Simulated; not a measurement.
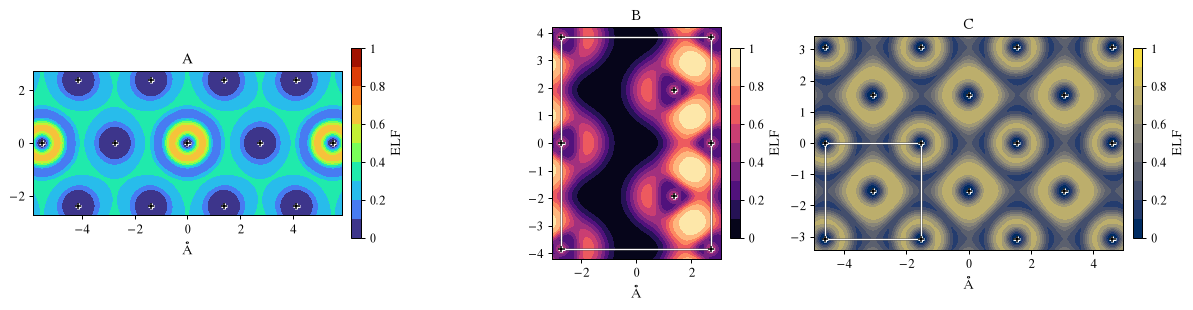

The electron localisation function of 3 systems, each on a plane through atoms (crosses mark nuclei in the plane).

Computed with DFT PBEsol, scalar-relativistic, plane waves, PAW.

System 1: Si, the (110) plane of the conventional cell. Space group Fd-3m.

System 2: TiZn$_{3}$, the (111) plane of the conventional cell. Space group Pm-3m; changed on purpose from its base cell (volume × 1.03); computed pressure about −3 GPa in this cell; computed without spin polarisation.

System 3: WC, the (001) plane of the conventional cell. Space group P2₁/m; a cell that goes back to a database of computed crystals (as listed there, or changed since), not necessarily the ambient phase; not relaxed (largest force 0.7 eV/Å).

> Which map belongs to which system?

Panel A is system 2, TiZn$_{3}$: the plane holds Ti and Zn. Ti–Zn (2.75 Å): the ELF is about 0.25 at the midpoint (no localised pair shows between them). Panel B is system 1, Si: the plane holds Si. Si–Si (2.35 Å): the ELF peaks at about 0.95 between the atoms: a covalent bond. Panel C is system 3, WC: the plane holds W and C. W–C (2.17 Å): the ELF peaks at about 0.75 in the valence shell of C, 0.7 Å from its nucleus, and is about 0.25 at the midpoint.

Wall time of the runs: PBEsol cell relaxation (2 atoms), 5.8 s on one thread; PBEsol single point (2 runs, 4 to 8 atoms), 8.6 to 87 s each on 1 to 2 threads. They ran on Arm Neoverse V1 or Arm Neoverse V2. The times give a sense of scale, and aren't a controlled comparison. The hosts were shared, and the program was a development build.
